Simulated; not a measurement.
# LuC2 (Immm): notebook

The runs below take LuC2 through single point, with HSE06 form with a typed share of exact exchange.

All numbers are computed with an electronic-structure code; they aren't measurements. Logs are shortened: lines on timing, memory, paths and dates and some standing lists are left out, and cuts for length are marked.

**1. The structure**

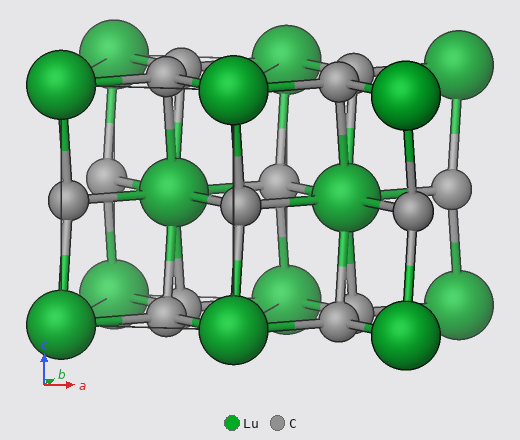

The structure, seen slightly off an axis (lutetium green, carbon grey).

The cell comes from a database or a generator and needn't be the stable form of this composition.

**2. Single point, HSE06 form with a typed share of exact exchange**

Input file input.yaml:

```yaml
crystal:
  lattice:
    - [-1.7780461642, 2.3367538595, 2.431506]
    - [1.7780461642, -2.3367538595, 2.431506]
    - [1.7780461642, 2.3367538595, -2.431506]
  atoms:
    - { symbol: Lu, position: [0.0, 0.0, 0.0] }
    - { symbol: C, position: [0.359785, 0.5, 0.859785] }
    - { symbol: C, position: [0.640215, 0.5, 0.140215] }
hamiltonian:
  xc: { exchange: pbe, correlation: pbe, exx: { coeff: 0.25, omega: 0.2 } }
  pseudopotentials: { kind: paw }
kpoints:
  mp_grid: { grid: [5, 5, 5] }
scf:
  occupations: { method: fermi_dirac, width: 0.05 }
output:
  forces: true
  stress: true
  eigenvalues: true
```

Potentials or basis: built-in PAW.

The run is started by

```console
$ dft run input.yaml --threads 2 --pin off --max-ram 5632MiB --backend cpu --events-out ev --progress --plain --runs-dir out
```

The log of the run:

```text
[... 2 lines left out ...]
Warning: RAYON_NUM_THREADS=2 ignored (pool sized by the plan → 2); use --threads N
Engine: dft, aarch64-unknown-linux-gnu
Pseudopotentials: kind: paw
Pseudopotential: Lu, paw, valence charge 25, recommended cutoff 420 eV (normal), Lu.paw
Pseudopotential: C, paw, valence charge 4, recommended cutoff 420 eV (normal), C.paw
Functional definition: unnamed
  parameter a_1 = 0.25
  parameter omega_1 = 0.2/angstrom
  exchange = pbe_x + (-a_1)*pbe_x_sr(omega_1) + a_1*exact_x_sr(omega_1)
  correlation = pbe_c
Crystal: 3 atoms, lattice volume = 40.410 Å³
Basis set: ecut = 420 eV, 807 PW (Γ), exchange–correlation on 54×54×54 points (8 copies of the dense FFT grid, shifted against one another)
Bands: 21, of which v1, the nominal top of the filled ones, is band 17 counted from 1 (16 counted from 0)
Symmetry: 8 space group operations
Space group: Immm (ITA 71), of the structure as read, at distance tolerance 3.4e-5 Å
k-points: 27 of 125
Non-local potential: Lu, projectors of the file, l = 0: 3, l = 1: 2, l = 2: 2, l = 3: 3
Non-local potential: C, projectors of the file, l = 0: 2, l = 1: 2, l = 2: 1
PAW form: soft (Blöchl's): semilocal exchange-correlation on the pseudo side does not see the compensation charge
PAW frozen core: Lu, regenerated for the run's functional, and the local potential with it (the file was generated under x = pbe(κ = 0.804, μ = 0.2195149727645171), c = pbe(β = 0.06672455060314922))
PAW frozen core: C, regenerated for the run's functional, and the local potential with it (the file was generated under x = pbe(κ = 0.804, μ = 0.2195149727645171), c = pbe(β = 0.06672455060314922))
PAW one-centre angular grid: Lu, 590 points (default); XC on 96 Gauss nodes
PAW one-centre angular grid: C, 110 points (default); XC on 64 Gauss nodes
Initial density: superposition of atomic densities (neutral atoms: chi_scale 0, normalization atom), corrected by the library's trained network
Initial wavefunctions: pseudopotential atomic-orbital guess
Functional: x = pbe(κ = 0.804, μ = 0.2195149727645171), c = pbe(β = 0.06672455060314922), warm-up for x = pbe(κ = 0.804, μ = 0.2195149727645171) + 0.25 (exact − pbe) at short range (hse, ω = 0.2 Å⁻¹), c = pbe(β = 0.06672455060314922)
SCF iter   1: F=—  HF=-15234.539041 eV  |F-HF|=—  |Δ(HF+E_count)|=         —  Δρ=4.58e-3  dr2=7.64e-3  ethr=1.77e-3  ⟨swp⟩=5.6  Hψ=2485  notcnv=0
preconditioner: auto → none  [insulator: Δε(μ)=0.269 eV  Ē_g=13.212 eV  σ=0.050 eV  W_gap=0.77  n_scr=14 (ndim 8)  ℏωp=32.5 eV  f_vac=0.001  D(μ)=0.77/eV (n_scr^D=0)]
SCF iter   2: F=—  HF=-15234.538656 eV  |F-HF|=—  |Δ(HF+E_count)|=   3.85e-4  Δρ=1.75e-3  dr2=8.61e-4  ethr=2.31e-5  ⟨swp⟩=3.6  Hψ=1570  notcnv=0  defer=2
SCF iter   3: F=—  HF=-15234.538886 eV  |F-HF|=—  |Δ(HF+E_count)|=   2.30e-4  Δρ=8.37e-4  dr2=1.76e-4  ethr=2.61e-6  ⟨swp⟩=4.0  Hψ=1655  notcnv=0  defer=1
iter 4 solved again at ethr=2.66e-8 eV; its pass at ethr=5.33e-7 eV (dr2=8.79e-6 eV) is discarded
SCF iter   4: F=—  HF=-15234.538925 eV  |F-HF|=—  |Δ(HF+E_count)|=   3.94e-5  Δρ=2.42e-4  dr2=8.81e-6  ethr=2.66e-8  ⟨swp⟩=2.2  Hψ=2631  notcnv=0
SCF iter   5: F=—  HF=-15234.538948 eV  |F-HF|=—  |Δ(HF+E_count)|=   2.30e-5  Δρ=6.26e-5  dr2=5.63e-7  ethr=2.66e-8  ⟨swp⟩=3.0  Hψ=1353  notcnv=0
SCF iter   6: F=—  HF=-15234.538950 eV  |F-HF|=—  |Δ(HF+E_count)|=   1.60e-6  Δρ=5.52e-6  dr2=1.06e-8  ethr=1.71e-9  ⟨swp⟩=3.2  Hψ=1214  notcnv=0
SCF iter   7: F=—  HF=-15234.538950 eV  |F-HF|=—  |Δ(HF+E_count)|=   9.50e-9  Δρ=1.95e-6  dr2=7.46e-10  ethr=3.22e-11  ⟨swp⟩=4.7  Hψ=1659  notcnv=0
SCF iter   8: F=-15234.538950 eV  HF=-15234.538950 eV  |F-HF|=1.02e-10  |Δ(HF+E_count)|=  9.64e-11  Δρ=2.88e-7  dr2=2.70e-11  ethr=2.26e-12  ⟨swp⟩=4.0  Hψ=1582  notcnv=0
SCF 1 converged in 8 iterations: F = -15234.538950 eV  dr2 = 2.70e-11
[... 2 lines left out ...]
Functional: x = pbe(κ = 0.804, μ = 0.2195149727645171) + 0.25 (exact − pbe) at short range (hse, ω = 0.2 Å⁻¹), c = pbe(β = 0.06672455060314922)
Exchange kernel: α = 0.2500, screened, ω = 0.2000 Å⁻¹, Wigner–Seitz truncation, v(0) = 1123.5394 eV·Å³, q-mesh 5×5×5, nearest image of the exchange supercell L = 17.78 Å, pair-density grid 18×18×18, without the augmentation charges, whose exchange is taken in its separable form by FFT convolution over the k-point mesh (sized by the pseudopotential files, 24×20×25 at the most), smooth part of the exact exchange by density-matrix convolution
Frozen-core exchange: fock
[... 2 lines left out ...]
eigensolver tolerance schedule calibrated: the retry pair's looser diagonalisation under-reported the residual by θ = 0.59 (0.18/decade); ethr = c·dr2/N_el runs at the constant in force after the calibration composes with the one it found (an armed cap, an earlier calibration), c = 3.0e-2
[... 8 lines left out ...]
SCF 2 stopped early in 8 iterations: F = -15234.281586 eV  dr2 = 6.67e-6
  Residual-converged pass: ⟨swp⟩=4.0  Hψ=1774  notcnv=0  max |occ|·‖R‖ = 6.5e-6 eV (tolerance 6.7e-6 eV)  dr2=6.67e-6  dr2_onsite=5.62e-7  max |Δocc| = 9.3e-10
hybrid outer 1: dexx = +1.617e-2 eV, tail = 4.75e-4 eV
Exchange kernel: α = 0.2500, screened, ω = 0.2000 Å⁻¹, Wigner–Seitz truncation, v(0) = 1123.5394 eV·Å³, q-mesh 5×5×5, nearest image of the exchange supercell L = 17.78 Å, pair-density grid 18×18×18, without the augmentation charges, whose exchange is taken in its separable form by FFT convolution over the k-point mesh (sized by the pseudopotential files, 24×20×25 at the most), smooth part of the exact exchange by density-matrix convolution
Frozen-core exchange: fock
[... 10 lines left out ...]
SCF 3 converged in 9 iterations: F = -15234.280922 eV  dr2 = 4.28e-10
  Residual-converged pass: ⟨swp⟩=3.0  Hψ=1104  notcnv=0  max |occ|·‖R‖ = 2.7e-7 eV (tolerance 2.7e-7 eV)  dr2=4.27e-10  dr2_onsite=3.65e-10  max |Δocc| = 9.8e-14
hybrid outer 2: dexx = +4.106e-6 eV, tail = 1.84e-7 eV, Δε = 1.02e-2 eV (about 5.23e-4 eV left of the loop's levels), ΔF = 9.83e-3 eV/Å (tail 2.27e-3)
Exchange kernel: α = 0.2500, screened, ω = 0.2000 Å⁻¹, Wigner–Seitz truncation, v(0) = 1123.5394 eV·Å³, q-mesh 5×5×5, nearest image of the exchange supercell L = 17.78 Å, pair-density grid 18×18×18, without the augmentation charges, whose exchange is taken in its separable form by FFT convolution over the k-point mesh (sized by the pseudopotential files, 24×20×25 at the most), smooth part of the exact exchange by density-matrix convolution
Frozen-core exchange: fock
[... 4 lines left out ...]
SCF 4 converged in 3 iterations: F = -15234.280922 eV  dr2 = 2.60e-10
  Residual-converged pass: ⟨swp⟩=4.0  Hψ=1788  notcnv=0  max |occ|·‖R‖ = 2.2e-7 eV (tolerance 2.7e-7 eV)  dr2=2.69e-10  dr2_onsite=1.36e-10  max |Δocc| = 5.0e-13
hybrid outer 3: dexx = +6.323e-9 eV, tail = 9.91e-10 eV, Δε = 2.14e-4 eV (about 3.38e-5 eV left of the loop's levels), ΔF = 4.77e-4 eV/Å (tail 1.46e-4)
hybrid SCF converged: 3 outer / 20 inner (+8 warm-up), last move |dexx| = 6.32e-9 eV, tail = 9.91e-10 eV
Stability not checked: this state was not tested for a lower state beside it, because the functional holds exact exchange (a hybrid, or Hartree-Fock), whose exchange loop this test does not read (fock_operator; see scf.lower_state_search)
Free energy (F): -15234.280922 eV
Frozen-core exchange: fock
Harris-Foulkes:  -15234.280922 eV  (|F-HF|=2.18e-10)
Internal energy: -15234.273027 eV  (E = F + TS)
E sigma→0 (E₀):  -15234.276975 eV
Entropy (-TS):   -0.007895 eV (-2.632 meV/atom)
Fermi energy:    13.829036 eV
--- Per-component energies (eV) ---
  E_band       = -40.287691
  E_kinetic    = 591.346306
  E_local      = -7022.850678  (includes V_loc(G=0)·N_el)
  E_nonlocal   = 618.129652
  E_hartree    = 2935.474978
  E_xc         = -250.783371
  E_vxc        = -298.766668  (∫ρ·V_xc dr)
  E_exx        = -124.261370  (= α·E_x^exact, valence–valence)
  E_paw        = -7499.584516  (= ΣΔE_a)
  E_vpaw       = 449.426912  (= ΣTr[D̂ρ^β])
  E_aug_tail   = 0.000055  (compensation charges beyond the density's cutoff)
  E_ewald      = -4483.392159
  E_core_change = 1.648075  (= ΣΔE_core)
  E_smearing   = -0.007895  (= −TS)
  E_closure    = 0.000001  (closes the sum)
  Σ components = -15234.280922   (vs F -15234.280922, Δ=0.00e0)
--- Forces (eV/Å), atoms counted from 1 ---
  atom   1  Lu     0.00000000     0.00000000     0.00000000
  atom   2  C      0.00000000     1.35303518     0.00000000
  atom   3  C      0.00000000    -1.35303518     0.00000000
  max |Σ_I F_I| component: 0.00e0 eV/Å
--- Stress (GPa, compression-positive) ---
        1.955803       0.000000       0.000000
        0.000000      -7.803620       0.000000
        0.000000       0.000000      -0.283158
  P = ⅓ Tr σ = -2.0437 GPa (-20.437 kbar)
--- Band table (eV; the first three rows and the last of 27) ---
  k-point 0: bands = ["-45.8070", "-15.1962", "-15.1434", "-15.1000", "-4.3632", "5.2004", "5.5683", "5.5732", "5.6483", "5.6596", "5.6982", "5.7050", "6.1321", "7.5004", "9.9940", "10.1196", "10.7889", "12.9749", "16.6412", "16.7196", "18.6437"]
  k-point 1: bands = ["-45.8015", "-15.2567", "-15.1832", "-15.1719", "-4.0621", "4.8215", "5.5827", "5.5920", "5.6190", "5.6575", "5.6737", "5.6880", "5.8588", "7.8383", "9.2727", "9.3119", "11.6150", "14.6394", "16.5443", "17.7129", "19.1389"]
  k-point 2: bands = ["-45.7925", "-15.4411", "-15.2173", "-15.2165", "-3.7487", "4.9122", "5.6067", "5.6296", "5.6337", "5.6624", "5.6776", "5.6855", "5.8089", "7.9889", "8.6091", "9.0293", "11.4440", "14.1510", "18.3498", "19.2921", "19.7372"]
  k-point 26: bands = ["-45.7908", "-15.3682", "-15.3324", "-15.2812", "-3.5802", "4.8346", "5.5823", "5.6574", "5.6601", "5.6722", "5.6786", "5.6953", "5.8993", "7.5771", "7.7759", "8.2536", "15.8056", "16.2565", "16.5608", "18.3017", "20.2764"]
```

Run time: 23 s. Hardware: 2 threads of Arm Neoverse V2, shared host; peak memory 1 GiB.

Results:

```
Free energy            : -15234.2809 eV
Pressure               : -2.0 GPa
Largest force          : 1.353 eV/Å
Band gap on the k mesh : none (metal or under the smearing width)
```

Forces on the atoms (eV/Å):
```
Lu   0.000  0.000  0.000
C    0.000  1.353  0.000
C    0.000 -1.353  0.000
```

Caveat: the k mesh is coarse (spacing up to 0.44 Å⁻¹), so the values aren't converged, least of all with exact exchange; the thresholds are loose for stress.

**3. Single point, HSE06 form with a typed share of exact exchange**

Edit input.yaml of step 2 so:

```diff
@@ -10,3 +10,3 @@
 hamiltonian:
-  xc: { exchange: pbe, correlation: pbe, exx: { coeff: 0.25, omega: 0.2 } }
+  xc: { exchange: pbe, correlation: pbe, exx: { coeff: 0.3, omega: 0.2 } }
   pseudopotentials: { kind: paw }
```

Potentials or basis: built-in PAW.

The run is started by

```console
$ dft run input.yaml --threads 2 --pin off --max-ram 5632MiB --backend cpu --events-out ev --progress --plain --runs-dir out
```

Wall time 24 s (2 threads of Arm Neoverse V2, shared host); peak memory 1 GiB.

Results (log left out):

```yaml
Free_energy: -15234.2654 eV
Pressure: -2.4 GPa
Largest_force: 1.568 eV/Å
Band_gap_on_the_k_mesh: none (metal or under the smearing width)
```

Forces on the atoms (eV/Å):
```
Lu   0.000  0.000  0.000
C    0.000  1.568  0.000
C    0.000 -1.568  0.000
```

Stress tensor (GPa, compression positive):
```
 2.22  0.00  0.00
 0.00 -9.04  0.00
 0.00  0.00 -0.50
```

Levels at points of the mesh, in eV from the Fermi level:
| k point | band 13 | band 14 | band 15 | band 16 | band 17 | band 18 | band 19 | band 20 | band 21 |
| --- | --- | --- | --- | --- | --- | --- | --- | --- | --- |
| (0.00, 0.00, 0.00) | -7.98 | -6.67 | -4.03 | -3.88 | -3.16 | -0.84 | 2.89 | 2.97 | 4.92 |

Caveat: the k mesh is coarse (spacing up to 0.44 Å⁻¹), so the values aren't converged, least of all with exact exchange; the thresholds are loose for stress. Spin-orbit coupling is left out, which matters for the levels of Lu.

**4. Single point, HSE06 form with a typed share of exact exchange**

Edit input.yaml of step 3 so:

```diff
@@ -10,3 +10,3 @@
 hamiltonian:
-  xc: { exchange: pbe, correlation: pbe, exx: { coeff: 0.3, omega: 0.2 } }
+  xc: { exchange: pbe, correlation: pbe, exx: { coeff: 0.4, omega: 0.2 } }
   pseudopotentials: { kind: paw }
@@ -20 +20,5 @@
   eigenvalues: true
+  write_density: true
+  write_potential: true
+  elf: true
+  volumetric_format: npy
```

The run is started by

```console
$ dft run input.yaml --threads 2 --pin off --max-ram 5632MiB --backend cpu --events-out ev --progress --plain --runs-dir out
```

Wall time 25 s (2 threads of Arm Neoverse V2, shared host); peak memory 1 GiB.

It converged, with:

| Item | Value |
| --- | --- |
| Free energy | -15234.2693 eV |
| Pressure | -3.2 GPa |
| Largest force | 1.956 eV/Å |
| Band gap on the k mesh | none (metal or under the smearing width) |

Forces on the atoms (eV/Å):
```
Lu   0.000  0.000  0.000
C    0.000  1.956  0.000
C    0.000 -1.956  0.000
```

Stress tensor (GPa, compression positive):
```
  2.41   0.00   0.00
  0.00 -11.31   0.00
  0.00   0.00  -0.76
```

Levels at points of the mesh, in eV from the Fermi level:
```
           k point  band 14  band 15  band 16  band 17  band 18  band 19
(0.00, 0.00, 0.00)    -7.32    -4.43    -4.22    -3.45    -0.81     3.04
```

Axes a, b and c in the maps are those of the conventional cell.

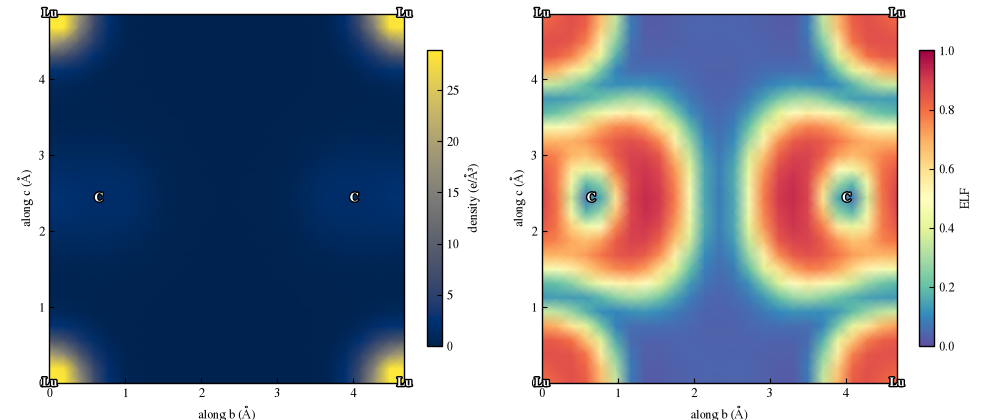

Density (left) and ELF (right) in the bc plane at x = 0.000 (fractional), which holds Lu and C. Only atoms in the plane are labelled; the density scale stops at 28.87 e/Å³. Both are smooth pseudo-fields of the valence electrons: close to the nuclei they are not physical.

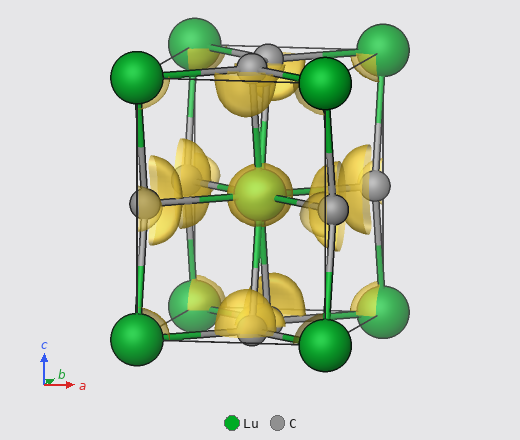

Surface of ELF = 0.83, just under the lower of the main maxima, in one cell; it is cut at the cell's faces.

ELF peaks at 0.93 beside C, off the lines to its neighbours, 0.7 Å from C; 0.89 on the C–C line, 0.7 Å from C.

Caveat: the k mesh is coarse (spacing up to 0.44 Å⁻¹), so the values aren't converged, least of all with exact exchange; the thresholds are loose for stress.

**5. Single point, HSE06 form with a typed share of exact exchange**

Edit input.yaml of step 4 so:

```diff
@@ -10,3 +10,3 @@
 hamiltonian:
-  xc: { exchange: pbe, correlation: pbe, exx: { coeff: 0.4, omega: 0.2 } }
+  xc: { exchange: pbe, correlation: pbe, exx: { coeff: 0.5, omega: 0.2 } }
   pseudopotentials: { kind: paw }
@@ -20,5 +20 @@
   eigenvalues: true
-  write_density: true
-  write_potential: true
-  elf: true
-  volumetric_format: npy
```

The run is started by

```console
$ dft run input.yaml --threads 2 --pin off --max-ram 5632MiB --backend cpu --events-out ev --progress --plain --runs-dir out
```

It took 26 s on 2 threads of Arm Neoverse V2, shared host; peak memory 1 GiB.

It converged, with:

```yaml
Free_energy: -15234.3212 eV
Pressure: -3.9 GPa
Largest_force: 2.319 eV/Å
Band_gap_on_the_k_mesh: none (metal or under the smearing width)
```

Forces on the atoms (eV/Å):
```
Lu   0.000  0.000  0.000
C    0.000  2.319  0.000
C    0.000 -2.319  0.000
```

Stress tensor (GPa, compression positive):
```
  1.79   0.00   0.00
  0.00 -12.81   0.00
  0.00   0.00  -0.65
```

Levels at points of the mesh, in eV from the Fermi level:
```
           k point  band 14  band 15  band 16  band 17  band 18  band 19  band 20  band 21
(0.00, 0.00, 0.00)    -7.93    -4.80    -4.53    -3.77    -0.67     3.21     3.27     5.35
```

Caveat: the k mesh is coarse (spacing up to 0.44 Å⁻¹), so the values aren't converged, least of all with exact exchange; the thresholds are loose for stress.

**6. The runs side by side**

```tsv
share of exact exchange	gap on the mesh (eV)	pressure (GPa)	largest force (eV/Å)
0.25	none	-2.0	1.35
0.3	none	-2.4	1.57
0.4	none	-3.2	1.96
0.5	none	-3.9	2.32
```

Alike in all rows: task single point; level HSE06 form with a typed share of exact exchange; potentials or basis built-in PAW; no spin polarisation; cell as given; k mesh 5 × 5 × 5; cutoff (eV) 420; smearing fermi-dirac 0.05 eV; the mesh is coarse, so values aren't converged.

Caveats: all runs use coarse meshes; the thresholds are loose for stress.

Total energies depend on the potentials used, so only differences within one code and one set of settings carry meaning.
